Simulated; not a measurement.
Run report: Si$_{12}$Br, single-point calculation (part 2 of 3)

Continued. System: Si$_{12}$Br (slab, 13 atoms in the cell). Method: DFT PBEsol, scalar-relativistic, plane waves, PAW, PAW set soft_1, spin-polarised; cutoff 420 eV, 4×5×1 k-mesh, Gaussian smearing of 0.05 eV, collinear spins. The structure derives from an entry of the Crystallography Open Database.

Geometry of the input (Å; fractional positions):
```
7.6832  0.0000  0.0000
0.0000  5.4329  0.0000
0.0000  0.0000  20.6622
Si 0.2500  0.0000  0.1936
Si 0.7500  0.0000  0.1936
Si 0.0000  0.2500  0.1936
Si 0.5000  0.2500  0.1936
Si 0.0000  0.5047  0.2835
Si 0.5000  0.5047  0.2835
Si 0.2500  0.7453  0.2835
Si 0.7500  0.7453  0.2835
Si 0.2500  0.0101  0.3708
Si 0.7500  0.0101  0.3708
Si 0.0000  0.2399  0.3708
Si 0.5000  0.2399  0.3708
Br 0.4167  0.0101  0.4589
```

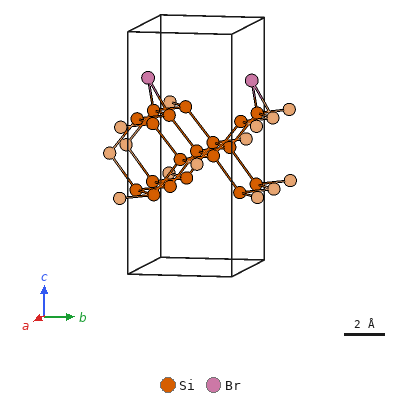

*The structure (ball-and-stick view of the cell of the calculation, with the vacuum cut short, seen slightly off an axis; neighbours outside the cell are drawn fainter). An atom can appear more than once, as a periodic image.*

Log, continued:
```
SCF iter   1: F=—  HF=-10188.381136 eV  |F-HF|=—  |Δ(HF+E_count)|=         —  Δρ=1.36e-2 (↑1.36e-2 ↓1.25e-2)  dr2=1.20e1  dr2_m=1.47e-1  M=0.137 μB ∫|m|=0.243 μB  β_m=0.30  ethr=3.10e-3  p=-0.000 e·Å  D=-4.96e-9 V/Å  ΔV_dip=0.00 eV  dr2_dipole=7.21e-1  V_vac-E_F(+/−)=6.26/6.26 eV  ⟨swp⟩=10.5  Hψ=6403  notcnv=0  defer=32
efield: sawtooth ramp at fractional position 0.8063 (placed from the atoms, in the widest stretch of the axis that holds none; the zero of the levels goes with the place), width 0.0400; the density the first Hamiltonian is built on has a dipole p = -0.000 e·Å; the dipole correction subtracts the counter field D = -4.96e-9 V/Å, which shifts the + side's vacuum level by +0.00 eV against the − side's; the planar-averaged density in the ramp window peaks in size at 1.9e-7 e/Å³
preconditioner: auto → LDOS  [metal: Δε(μ)=0.017 eV  Ē_g=7.404 eV  σ=0.050 eV  W_gap=0.19  n_scr=80 (ndim 8)  ℏωp=9.2 eV  f_vac=0.569  D(μ)=11.58/eV (n_scr^D=62)]
spin=Collinear: LDOS preconditioning applied to the charge; magnetization (m = ρ↑ − ρ↓) channel mixes plain (no charge-response kernel on spin).
SCF iter   2: F=—  HF=-10186.976106 eV  |F-HF|=—  |Δ(HF+E_count)|=    1.41e0  Δρ=9.25e-3 (↑9.25e-3 ↓8.34e-3)  dr2=5.48e0  dr2_m=8.18e-2  M=0.097 μB ∫|m|=0.187 μB  β_m=0.30  ethr=3.10e-3  p=0.087 e·Å  D=1.82e-2 V/Å  ΔV_dip=-0.38 eV  dr2_dipole=2.03e-1  V_vac-E_F(+/−)=5.63/6.01 eV  ⟨swp⟩=3.9  Hψ=1645  notcnv=0  defer=158  κ⁻¹=1.0e0(r=1)
SCF iter   3: F=—  HF=-10185.934751 eV  |F-HF|=—  |Δ(HF+E_count)|=    1.04e0  Δρ=4.10e-3 (↑4.10e-3 ↓3.27e-3)  dr2=7.66e-1  dr2_m=4.55e-2  M=0.069 μB ∫|m|=0.138 μB  β_m=0.30  ethr=3.10e-3  p=0.211 e·Å  D=4.42e-2 V/Å  ΔV_dip=-0.91 eV  dr2_dipole=1.01e-2  V_vac-E_F(+/−)=4.57/5.49 eV  ⟨swp⟩=4.0  Hψ=1630  notcnv=0  defer=158  κ⁻¹=1.0e-2(r=2)
SCF iter   4: F=—  HF=-10185.834635 eV  |F-HF|=—  |Δ(HF+E_count)|=   1.00e-1  Δρ=2.28e-3 (↑2.28e-3 ↓1.87e-3)  dr2=1.51e-1  dr2_m=2.46e-2  M=0.069 μB ∫|m|=0.121 μB  β_m=0.30  ethr=1.39e-3  p=0.202 e·Å  D=4.23e-2 V/Å  ΔV_dip=-0.87 eV  dr2_dipole=8.21e-3  V_vac-E_F(+/−)=4.33/5.20 eV  ⟨swp⟩=3.6  Hψ=1406  notcnv=0  defer=144  κ⁻¹=2.8e-3(r=3)
SCF iter   5: F=—  HF=-10185.835131 eV  |F-HF|=—  |Δ(HF+E_count)|=   4.96e-4  Δρ=1.55e-3 (↑1.55e-3 ↓1.45e-3)  dr2=4.33e-2  dr2_m=1.32e-2  M=0.069 μB ∫|m|=0.109 μB  β_m=0.30  ethr=2.74e-4  p=0.192 e·Å  D=4.04e-2 V/Å  ΔV_dip=-0.83 eV  dr2_dipole=5.52e-3  V_vac-E_F(+/−)=4.21/5.04 eV  ⟨swp⟩=3.7  Hψ=1337  notcnv=0  defer=144  κ⁻¹=1.6e-3(r=4)
SCF iter   6: F=—  HF=-10185.839990 eV  |F-HF|=—  |Δ(HF+E_count)|=   4.86e-3  Δρ=9.80e-4 (↑9.80e-4 ↓9.69e-4)  dr2=7.24e-3  dr2_m=7.15e-3  M=0.065 μB ∫|m|=0.097 μB  β_m=0.30  ethr=7.87e-5  p=0.174 e·Å  D=3.65e-2 V/Å  ΔV_dip=-0.75 eV  dr2_dipole=8.14e-4  V_vac-E_F(+/−)=4.20/4.95 eV  ⟨swp⟩=2.1  Hψ=1326  notcnv=0  defer=144  κ⁻¹=1.2e-4(r=5)
SCF iter   7: F=—  HF=-10185.842696 eV  |F-HF|=—  |Δ(HF+E_count)|=   2.71e-3  Δρ=7.28e-4 (↑6.97e-4 ↓7.28e-4)  dr2=1.61e-3  dr2_m=3.88e-3  M=0.062 μB ∫|m|=0.089 μB  β_m=0.46  ethr=1.32e-5  p=0.166 e·Å  D=3.49e-2 V/Å  ΔV_dip=-0.72 eV  dr2_dipole=2.53e-4  V_vac-E_F(+/−)=4.17/4.89 eV  ⟨swp⟩=2.8  Hψ=1244  notcnv=0  defer=144
Mixer restart at iter 7: flushing history
spin-set hold released at iteration 7 (site moments contracting): the magnetisation degrees of freedom join the quasi-Newton model from the next iteration; the mixer history was flushed
SCF iter   8: F=—  HF=-10185.845181 eV  |F-HF|=—  |Δ(HF+E_count)|=   2.49e-3  Δρ=4.45e-4 (↑4.20e-4 ↓4.45e-4)  dr2=9.64e-4  dr2_m=1.41e-3  M=0.059 μB ∫|m|=0.079 μB  β_m=0.54  ethr=2.93e-6  p=0.165 e·Å  D=3.46e-2 V/Å  ΔV_dip=-0.71 eV  dr2_dipole=1.77e-4  V_vac-E_F(+/−)=4.17/4.88 eV  ⟨swp⟩=2.5  Hψ=1322  notcnv=0  defer=144
density mixer auto → msr1: a metal under ldos (density of states about μ 0.83 of a free-electron gas's, 80 screened modes)
SCF iter   9: F=—  HF=-10185.846592 eV  |F-HF|=—  |Δ(HF+E_count)|=   1.41e-3  Δρ=5.28e-5 (↑5.28e-5 ↓4.67e-5)  dr2=1.48e-4  dr2_m=1.08e-5  M=0.053 μB ∫|m|=0.064 μB  β_m=0.77  ethr=1.75e-6  p=0.161 e·Å  D=3.37e-2 V/Å  ΔV_dip=-0.70 eV  dr2_dipole=2.80e-5  V_vac-E_F(+/−)=4.17/4.87 eV  ⟨swp⟩=2.0  Hψ=1357  notcnv=0  defer=144
SCF iter  10: F=—  HF=-10185.846620 eV  |F-HF|=—  |Δ(HF+E_count)|=   2.72e-5  Δρ=1.83e-5 (↑1.79e-5 ↓1.83e-5)  dr2=2.22e-5  dr2_m=9.73e-7  M=0.056 μB ∫|m|=0.066 μB  β_m=0.72  ethr=2.69e-7  p=0.158 e·Å  D=3.32e-2 V/Å  ΔV_dip=-0.69 eV  dr2_dipole=4.64e-6  V_vac-E_F(+/−)=4.17/4.86 eV  ⟨swp⟩=2.6  Hψ=1333  notcnv=0  defer=144
SCF iter  11: F=—  HF=-10185.846699 eV  |F-HF|=—  |Δ(HF+E_count)|=   7.93e-5  Δρ=1.07e-5 (↑1.07e-5 ↓1.04e-5)  dr2=2.87e-6  dr2_m=6.91e-7  M=0.058 μB ∫|m|=0.068 μB  β_m=0.84  ethr=4.04e-8  p=0.157 e·Å  D=3.30e-2 V/Å  ΔV_dip=-0.68 eV  dr2_dipole=1.40e-7  V_vac-E_F(+/−)=4.17/4.86 eV  ⟨swp⟩=2.2  Hψ=1435  notcnv=0  defer=144
SCF iter  12: F=—  HF=-10185.846702 eV  |F-HF|=—  |Δ(HF+E_count)|=   3.43e-6  Δρ=8.95e-6 (↑8.68e-6 ↓8.95e-6)  dr2=5.24e-7  dr2_m=5.77e-7  M=0.060 μB ∫|m|=0.071 μB  β_m=0.92  ethr=5.21e-9  p=0.157 e·Å  D=3.29e-2 V/Å  ΔV_dip=-0.68 eV  dr2_dipole=2.17e-8  V_vac-E_F(+/−)=4.17/4.85 eV  ⟨swp⟩=2.1  Hψ=1342  notcnv=0  defer=144
SCF iter  13: F=—  HF=-10185.846707 eV  |F-HF|=—  |Δ(HF+E_count)|=   4.33e-6  Δρ=8.75e-6 (↑8.75e-6 ↓8.68e-6)  dr2=1.91e-7  dr2_m=5.84e-7  M=0.065 μB ∫|m|=0.076 μB  β_m=0.96  ethr=9.53e-10  p=0.157 e·Å  D=3.29e-2 V/Å  ΔV_dip=-0.68 eV  dr2_dipole=5.19e-9  V_vac-E_F(+/−)=4.17/4.85 eV  ⟨swp⟩=4.0  Hψ=1982  notcnv=0  defer=144
SCF iter  14: F=—  HF=-10185.846709 eV  |F-HF|=—  |Δ(HF+E_count)|=   2.76e-6  Δρ=8.96e-6 (↑8.93e-6 ↓8.96e-6)  dr2=3.42e-8  dr2_m=6.29e-7  M=0.068 μB ∫|m|=0.080 μB  β_m=0.98  ethr=1.82e-10  p=0.157 e·Å  D=3.29e-2 V/Å  ΔV_dip=-0.68 eV  dr2_dipole=8.75e-10  V_vac-E_F(+/−)=4.17/4.85 eV  ⟨swp⟩=29.1  Hψ=10764  notcnv=0
SCF iter  15: F=-10185.846729 eV  HF=-10185.846726 eV  |F-HF|=2.19e-6  |Δ(HF+E_count)|=   1.68e-5  Δρ=1.14e-5 (↑1.09e-5 ↓1.14e-5)  dr2=3.58e-7  dr2_m=9.61e-7  M=0.085 μB ∫|m|=0.102 μB  β_m=0.58  ethr=6.23e-11  p=0.157 e·Å  D=3.29e-2 V/Å  ΔV_dip=-0.68 eV  dr2_dipole=7.14e-9  V_vac-E_F(+/−)=4.17/4.85 eV  ⟨swp⟩=17.7  Hψ=9007  notcnv=0
SCF iter  16: F=-10185.846751 eV  HF=-10185.846748 eV  |F-HF|=3.37e-6  |Δ(HF+E_count)|=   2.14e-5  Δρ=1.33e-5 (↑1.32e-5 ↓1.33e-5)  dr2=1.67e-7  dr2_m=1.39e-6  M=0.103 μB ∫|m|=0.125 μB  β_m=0.77  ethr=6.23e-11  p=0.157 e·Å  D=3.29e-2 V/Å  ΔV_dip=-0.68 eV  dr2_dipole=5.08e-12  V_vac-E_F(+/−)=4.17/4.85 eV  ⟨swp⟩=5.3  Hψ=2744  notcnv=0
SCF iter  17: F=-10185.846806 eV  HF=-10185.846801 eV  |F-HF|=5.14e-6  |Δ(HF+E_count)|=   5.34e-5  Δρ=1.70e-5 (↑1.66e-5 ↓1.70e-5)  dr2=4.44e-7  dr2_m=2.20e-6  M=0.140 μB ∫|m|=0.170 μB  β_m=0.98  ethr=6.23e-11  p=0.157 e·Å  D=3.29e-2 V/Å  ΔV_dip=-0.68 eV  dr2_dipole=9.90e-9  V_vac-E_F(+/−)=4.18/4.85 eV  ⟨swp⟩=20.1  Hψ=10604  notcnv=0
SCF iter  18: F=-10185.846936 eV  HF=-10185.846931 eV  |F-HF|=5.25e-6  |Δ(HF+E_count)|=   1.30e-4  Δρ=2.05e-5 (↑2.03e-5 ↓2.05e-5)  dr2=3.22e-6  dr2_m=3.08e-6  M=0.210 μB ∫|m|=0.257 μB  β_m=0.99  ethr=6.23e-11  p=0.157 e·Å  D=3.29e-2 V/Å  ΔV_dip=-0.68 eV  dr2_dipole=4.35e-8  V_vac-E_F(+/−)=4.18/4.86 eV  ⟨swp⟩=7.9  Hψ=3761  notcnv=0
SCF iter  19: F=-10185.846852 eV  HF=-10185.846846 eV  |F-HF|=6.40e-6  |Δ(HF+E_count)|=   8.51e-5  Δρ=1.83e-5 (↑1.79e-5 ↓1.83e-5)  dr2=1.11e-7  dr2_m=2.59e-6  M=0.165 μB ∫|m|=0.201 μB  β_m=0.99  ethr=6.23e-11  p=0.157 e·Å  D=3.29e-2 V/Å  ΔV_dip=-0.68 eV  dr2_dipole=1.33e-8  V_vac-E_F(+/−)=4.18/4.86 eV  ⟨swp⟩=6.2  Hψ=3203  notcnv=0  recentre
SCF iter  20: F=-10185.847081 eV  HF=-10185.847084 eV  |F-HF|=3.05e-6  |Δ(HF+E_count)|=   2.38e-4  Δρ=2.02e-5 (↑2.02e-5 ↓1.83e-5)  dr2=1.06e-5  dr2_m=2.08e-6  M=0.293 μB ∫|m|=0.361 μB  β_m=0.79  ethr=6.23e-11  p=0.157 e·Å  D=3.29e-2 V/Å  ΔV_dip=-0.68 eV  dr2_dipole=4.17e-7  V_vac-E_F(+/−)=4.18/4.86 eV  ⟨swp⟩=25.8  Hψ=12555  notcnv=0
SCF iter  21: F=-10185.846975 eV  HF=-10185.846968 eV  |F-HF|=6.80e-6  |Δ(HF+E_count)|=   1.15e-4  Δρ=1.91e-5 (↑1.84e-5 ↓1.91e-5)  dr2=1.56e-7  dr2_m=2.76e-6  M=0.228 μB ∫|m|=0.279 μB  β_m=0.79  ethr=6.23e-11  p=0.157 e·Å  D=3.29e-2 V/Å  ΔV_dip=-0.68 eV  dr2_dipole=5.21e-9  V_vac-E_F(+/−)=4.18/4.86 eV  ⟨swp⟩=7.8  Hψ=3822  notcnv=0  recentre
SCF iter  22: F=-10185.847122 eV  HF=-10185.847127 eV  |F-HF|=5.71e-6  |Δ(HF+E_count)|=   1.59e-4  Δρ=3.50e-5 (↑2.00e-5 ↓3.50e-5)  dr2=2.26e-5  dr2_m=4.17e-6  M=0.390 μB ∫|m|=0.488 μB  β_m=0.66  ethr=6.23e-11  p=0.157 e·Å  D=3.29e-2 V/Å  ΔV_dip=-0.68 eV  dr2_dipole=4.95e-7  V_vac-E_F(+/−)=4.18/4.86 eV  ⟨swp⟩=25.5  Hψ=13110  notcnv=0
SCF iter  23: F=-10185.846591 eV  HF=-10185.846580 eV  |F-HF|=1.15e-5  |Δ(HF+E_count)|=   5.48e-4  Δρ=1.24e-4 (↑6.49e-5 ↓1.24e-4)  dr2=1.96e-4  dr2_m=6.01e-5  M=0.561 μB ∫|m|=0.700 μB  β_m=0.66  ethr=6.23e-11  p=0.157 e·Å  D=3.29e-2 V/Å  ΔV_dip=-0.68 eV  dr2_dipole=7.87e-6  V_vac-E_F(+/−)=4.19/4.87 eV  ⟨swp⟩=8.2  Hψ=4360  notcnv=0  recentre
SCF iter  24: F=-10185.847142 eV  HF=-10185.847142 eV  |F-HF|=1.43e-7  |Δ(HF+E_count)|=   5.63e-4  Δρ=1.33e-5 (↑9.90e-6 ↓1.33e-5)  dr2=2.93e-6  dr2_m=8.78e-7  M=0.349 μB ∫|m|=0.438 μB  β_m=0.78  ethr=6.23e-11  p=0.157 e·Å  D=3.29e-2 V/Å  ΔV_dip=-0.68 eV  dr2_dipole=1.17e-7  V_vac-E_F(+/−)=4.18/4.86 eV  ⟨swp⟩=8.4  Hψ=4425  notcnv=0
SCF iter  25: F=-10185.847117 eV  HF=-10185.847119 eV  |F-HF|=1.95e-6  |Δ(HF+E_count)|=   2.29e-5  Δρ=3.27e-5 (↑1.44e-5 ↓3.27e-5)  dr2=1.56e-5  dr2_m=3.70e-6  M=0.399 μB ∫|m|=0.508 μB  β_m=0.78  ethr=6.23e-11  p=0.157 e·Å  D=3.29e-2 V/Å  ΔV_dip=-0.68 eV  dr2_dipole=5.00e-7  V_vac-E_F(+/−)=4.18/4.86 eV  ⟨swp⟩=7.2  Hψ=3668  notcnv=0  recentre
SCF iter  26: F=-10185.847145 eV  HF=-10185.847145 eV  |F-HF|=3.86e-7  |Δ(HF+E_count)|=   2.59e-5  Δρ=1.27e-5 (↑7.25e-6 ↓1.27e-5)  dr2=2.59e-6  dr2_m=6.86e-7  M=0.351 μB ∫|m|=0.447 μB  β_m=0.89  ethr=6.23e-11  p=0.157 e·Å  D=3.29e-2 V/Å  ΔV_dip=-0.68 eV  dr2_dipole=2.65e-7  V_vac-E_F(+/−)=4.18/4.86 eV  ⟨swp⟩=7.0  Hψ=3441  notcnv=0
SCF iter  27: F=-10185.847146 eV  HF=-10185.847145 eV  |F-HF|=2.57e-7  |Δ(HF+E_count)|=   1.52e-7  Δρ=1.19e-5 (↑7.78e-6 ↓1.19e-5)  dr2=1.86e-6  dr2_m=6.98e-7  M=0.350 μB ∫|m|=0.448 μB  β_m=0.95  ethr=6.23e-11  p=0.157 e·Å  D=3.29e-2 V/Å  ΔV_dip=-0.68 eV  dr2_dipole=2.12e-7  V_vac-E_F(+/−)=4.18/4.86 eV  ⟨swp⟩=3.2  Hψ=1905  notcnv=0
SCF iter  28: F=-10185.847150 eV  HF=-10185.847149 eV  |F-HF|=1.24e-6  |Δ(HF+E_count)|=   3.40e-6  Δρ=1.03e-5 (↑8.80e-6 ↓1.03e-5)  dr2=7.15e-7  dr2_m=6.78e-7  M=0.354 μB ∫|m|=0.454 μB  β_m=0.97  ethr=6.23e-11  p=0.157 e·Å  D=3.29e-2 V/Å  ΔV_dip=-0.68 eV  dr2_dipole=5.84e-8  V_vac-E_F(+/−)=4.18/4.86 eV  ⟨swp⟩=4.9  Hψ=2495  notcnv=0
SCF iter  29: F=-10185.847155 eV  HF=-10185.847153 eV  |F-HF|=1.44e-6  |Δ(HF+E_count)|=   4.69e-6  Δρ=9.29e-6 (↑8.65e-6 ↓9.29e-6)  dr2=2.90e-7  dr2_m=6.13e-7  M=0.360 μB ∫|m|=0.461 μB  β_m=0.99  ethr=6.23e-11  p=0.157 e·Å  D=3.29e-2 V/Å  ΔV_dip=-0.68 eV  dr2_dipole=2.60e-10  V_vac-E_F(+/−)=4.18/4.86 eV  ⟨swp⟩=4.5  Hψ=2429  notcnv=0
SCF iter  30: F=-10185.847160 eV  HF=-10185.847159 eV  |F-HF|=1.22e-6  |Δ(HF+E_count)|=   5.58e-6  Δρ=8.00e-6 (↑8.00e-6 ↓7.67e-6)  dr2=9.23e-8  dr2_m=4.78e-7  M=0.363 μB ∫|m|=0.463 μB  β_m=0.99  ethr=6.23e-11  p=0.157 e·Å  D=3.29e-2 V/Å  ΔV_dip=-0.68 eV  dr2_dipole=2.33e-9  V_vac-E_F(+/−)=4.18/4.86 eV  ⟨swp⟩=12.6  Hψ=8401  notcnv=0
SCF iter  31: F=-10185.847170 eV  HF=-10185.847169 eV  |F-HF|=9.41e-7  |Δ(HF+E_count)|=   9.90e-6  Δρ=7.10e-6 (↑7.10e-6 ↓6.78e-6)  dr2=7.90e-8  dr2_m=3.74e-7  M=0.371 μB ∫|m|=0.473 μB  β_m=0.52  ethr=6.23e-11  p=0.157 e·Å  D=3.29e-2 V/Å  ΔV_dip=-0.68 eV  dr2_dipole=1.60e-9  V_vac-E_F(+/−)=4.18/4.86 eV  ⟨swp⟩=16.8  Hψ=8748  notcnv=0
SCF iter  32: F=-10185.847182 eV  HF=-10185.847181 eV  |F-HF|=8.39e-7  |Δ(HF+E_count)|=   1.19e-5  Δρ=6.56e-6 (↑6.56e-6 ↓6.39e-6)  dr2=3.76e-8  dr2_m=3.27e-7  M=0.385 μB ∫|m|=0.489 μB  β_m=1.00  ethr=6.23e-11  p=0.157 e·Å  D=3.29e-2 V/Å  ΔV_dip=-0.68 eV  dr2_dipole=1.66e-9  V_vac-E_F(+/−)=4.18/4.86 eV  ⟨swp⟩=17.5  Hψ=9084  notcnv=0
SCF iter  33: F=-10185.847199 eV  HF=-10185.847199 eV  |F-HF|=7.95e-7  |Δ(HF+E_count)|=   1.79e-5  Δρ=6.55e-6 (↑6.55e-6 ↓6.22e-6)  dr2=6.23e-8  dr2_m=3.16e-7  M=0.406 μB ∫|m|=0.517 μB  β_m=1.00  ethr=6.23e-11  p=0.157 e·Å  D=3.29e-2 V/Å  ΔV_dip=-0.68 eV  dr2_dipole=6.20e-12  V_vac-E_F(+/−)=4.18/4.86 eV  ⟨swp⟩=18.8  Hψ=10294  notcnv=0
SCF iter  34: F=-10185.847215 eV  HF=-10185.847214 eV  |F-HF|=9.67e-7  |Δ(HF+E_count)|=   1.54e-5  Δρ=7.28e-6 (↑7.20e-6 ↓7.28e-6)  dr2=1.14e-7  dr2_m=4.04e-7  M=0.425 μB ∫|m|=0.542 μB  β_m=0.48  ethr=6.23e-11  p=0.157 e·Å  D=3.29e-2 V/Å  ΔV_dip=-0.68 eV  dr2_dipole=4.01e-9  V_vac-E_F(+/−)=4.19/4.87 eV  ⟨swp⟩=18.3  Hψ=9968  notcnv=0
SCF iter  35: F=-10185.847252 eV  HF=-10185.847250 eV  |F-HF|=1.63e-6  |Δ(HF+E_count)|=   3.61e-5  Δρ=1.19e-5 (↑1.10e-5 ↓1.19e-5)  dr2=9.96e-7  dr2_m=9.66e-7  M=0.465 μB ∫|m|=0.591 μB  β_m=1.00  ethr=6.23e-11  p=0.157 e·Å  D=3.29e-2 V/Å  ΔV_dip=-0.68 eV  dr2_dipole=7.78e-8  V_vac-E_F(+/−)=4.19/4.87 eV  ⟨swp⟩=6.3  Hψ=3247  notcnv=0
SCF iter  36: F=-10185.847271 eV  HF=-10185.847269 eV  |F-HF|=2.11e-6  |Δ(HF+E_count)|=   1.85e-5  Δρ=1.60e-5 (↑1.47e-5 ↓1.60e-5)  dr2=2.65e-6  dr2_m=1.67e-6  M=0.483 μB ∫|m|=0.614 μB  β_m=1.00  ethr=6.23e-11  p=0.157 e·Å  D=3.29e-2 V/Å  ΔV_dip=-0.68 eV  dr2_dipole=1.60e-7  V_vac-E_F(+/−)=4.19/4.87 eV  ⟨swp⟩=5.8  Hψ=3023  notcnv=0
SCF iter  37: F=-10185.847292 eV  HF=-10185.847292 eV  |F-HF|=2.53e-7  |Δ(HF+E_count)|=   2.34e-5  Δρ=2.15e-5 (↑1.99e-5 ↓2.15e-5)  dr2=8.24e-6  dr2_m=2.90e-6  M=0.503 μB ∫|m|=0.640 μB  β_m=0.48  ethr=6.23e-11  p=0.157 e·Å  D=3.29e-2 V/Å  ΔV_dip=-0.68 eV  dr2_dipole=6.41e-7  V_vac-E_F(+/−)=4.19/4.87 eV  ⟨swp⟩=6.1  Hψ=3148  notcnv=0
SCF iter  38: F=-10185.847353 eV  HF=-10185.847364 eV  |F-HF|=1.08e-5  |Δ(HF+E_count)|=   7.21e-5  Δρ=2.89e-5 (↑2.79e-5 ↓2.89e-5)  dr2=2.60e-5  dr2_m=5.04e-6  M=0.554 μB ∫|m|=0.698 μB  ethr=6.23e-11  p=0.157 e·Å  D=3.29e-2 V/Å  ΔV_dip=-0.68 eV  dr2_dipole=2.43e-6  V_vac-E_F(+/−)=4.19/4.87 eV  ⟨swp⟩=8.9  Hψ=6118  notcnv=0
Mixer restart at iter 38: flushing history
iteration 38: the SCF's residuals had fallen too slowly under its mixing. It goes on by minimising its free energy, and can end on another state than longer mixing would; under `scf.algorithm: density_mixing` no SCF does so, but by `scf.convergence.dm_fallback`
SCF iter  39: F=—  HF=-10185.847565 eV  |F-HF|=—  |Δ(HF+E_count)|=   2.01e-4  Δρ=2.89e-5 (↑2.89e-5 ↓2.87e-5)  dr2=1.50e-5  dr2_m=5.69e-6  M=0.667 μB ∫|m|=0.805 μB  ethr=6.23e-11  p=0.157 e·Å  D=3.28e-2 V/Å  ΔV_dip=-0.68 eV  dr2_dipole=6.12e-7  V_vac-E_F(+/−)=4.19/4.87 eV  ⟨swp⟩=11.3  Hψ=9589  notcnv=0
SCF iter  40: F=—  HF=-10185.847773 eV  |F-HF|=—  |Δ(HF+E_count)|=   2.07e-4  Δρ=9.92e-6 (↑9.92e-6 ↓8.70e-6)  dr2=9.26e-6  dr2_m=1.45e-7  M=0.818 μB ∫|m|=0.956 μB  ethr=6.23e-11  p=0.156 e·Å  D=3.27e-2 V/Å  ΔV_dip=-0.68 eV  dr2_dipole=1.61e-7  V_vac-E_F(+/−)=4.19/4.86 eV  ⟨swp⟩=8.4  Hψ=6539  notcnv=0
SCF iter  41: F=—  HF=-10185.847771 eV  |F-HF|=—  |Δ(HF+E_count)|=   1.76e-6  Δρ=2.18e-6 (↑2.07e-6 ↓2.18e-6)  dr2=7.21e-7  dr2_m=1.42e-8  M=0.817 μB ∫|m|=0.956 μB  ethr=6.23e-11  p=0.156 e·Å  D=3.27e-2 V/Å  ΔV_dip=-0.67 eV  dr2_dipole=1.27e-7  V_vac-E_F(+/−)=4.19/4.86 eV  ⟨swp⟩=3.7  Hψ=4323  notcnv=0
```

The PBEsol single point behind this (13 atoms in its input) needed 20 min of wall time on 2 threads of Arm Neoverse N1, with a peak memory of 1.9 GiB. Launch command: `dft run input.yaml --threads 2 --pin off --max-ram 6144MiB --backend cpu --events-out ev --progress --plain --runs-dir out`. The host was shared, and the program was a development build.
